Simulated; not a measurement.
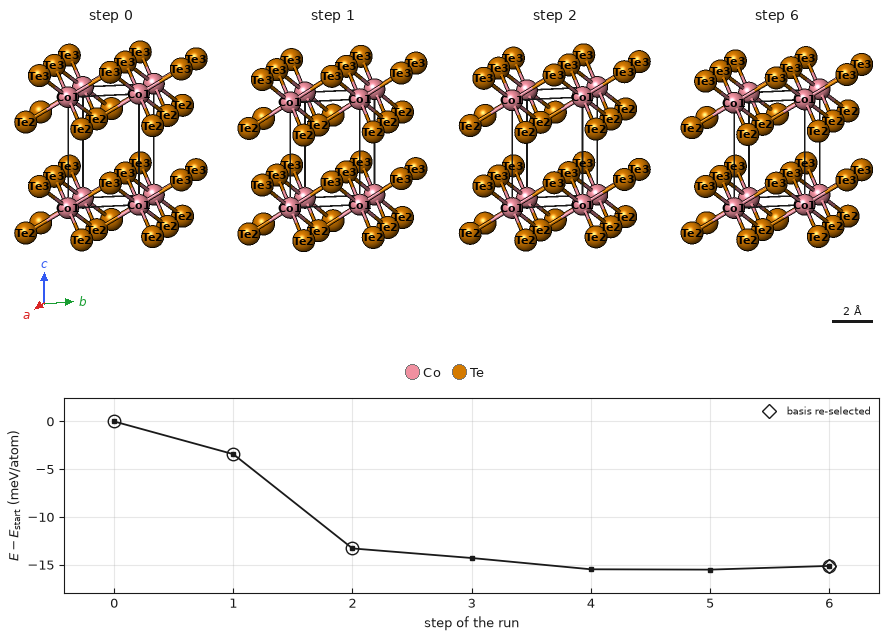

Frames of a relaxation of solid CoTe2 (set up in P-3m1), marked on the history of the run. Style: ball-and-stick. Shown: the cell of the calculation, slightly off an axis.

Theory: DFT PBE+D3(BJ), scalar-relativistic, plane waves, PAW.

The input:
```yaml
crystal:
  lattice:
    - [3.7573615681, 0.0, 0.0]
    - [-1.878680784, 3.2539705691, 0.0]
    - [0.0, 0.0, 5.627757179]
  atoms:
    - { symbol: Co, position: [0.0, 0.0, 0.0] }
    - { symbol: Te, position: [0.66666667, 0.33333333, 0.76462043] }
    - { symbol: Te, position: [0.33333333, 0.66666667, 0.23537957] }
basis:
  ecutwfc: 420
kpoints:
  mp_grid: { grid: [15, 15, 8] }
hamiltonian:
  xc: pbe
  dispersion: d3bj
scf:
  occupations: { method: gaussian, width: 0.1 }
output:
  forces: true
  stress: true
  eigenvalues: true
  write_density: true
  write_potential: true
  elf: true
  volumetric_format: npy
relax:
  adjacent_minimum: "off"
  f_tol: 0.005
  max_steps: 80
  cell: { stress_tol: 0.05 }
```

Command:
```bash
dft run input.yaml --threads 1 --pin off --max-ram 2560MiB --backend cpu --events-out ev --progress --plain --runs-dir out
```

> What happens along the run?

The largest moves relative to the cell, 0.065 Å, are those of Te2 and Te3. Te3 goes along +c. Co stays in place. Cell: a = b 3.757 → 3.739 Å (−0.5 %), c 5.628 → 5.343 Å (−5.1 %). Volume −6.0 %. Among the contacts that change: Co1–Te2 2.542 → 2.532 Å. The space group stays P-3m1 (No. 164). The energy falls by 15.1 meV per atom in 5 accepted moves (6 points after the start). Largest force component: 0.13 eV/Å at the start, 0.0004 eV/Å at the end. Pressure: −2.03 GPa at the start and 0.00 GPa at the end. At 1 point the geometry stayed and the basis and grid were re-selected for the new cell (energy shift of 0.4 meV per atom at most each time). Energy changes below include the shifts from bases selected anew. From step 0 to 1: Te atoms move most (0.12 Å), volume −8.7 %, energy −3.4 meV per atom. From step 1 to 2: Te atoms move most (0.07 Å), volume +4.5 %, energy −9.9 meV per atom. From step 2 to 6: volume −1.4 %, energy −1.8 meV per atom.

Timing: the PBE+D3(BJ) cell relaxation behind this (3 atoms in its input) took 65 s (wall time) on one thread of AMD EPYC 9R45 (Zen 5). The host was shared, and the program was a development build.
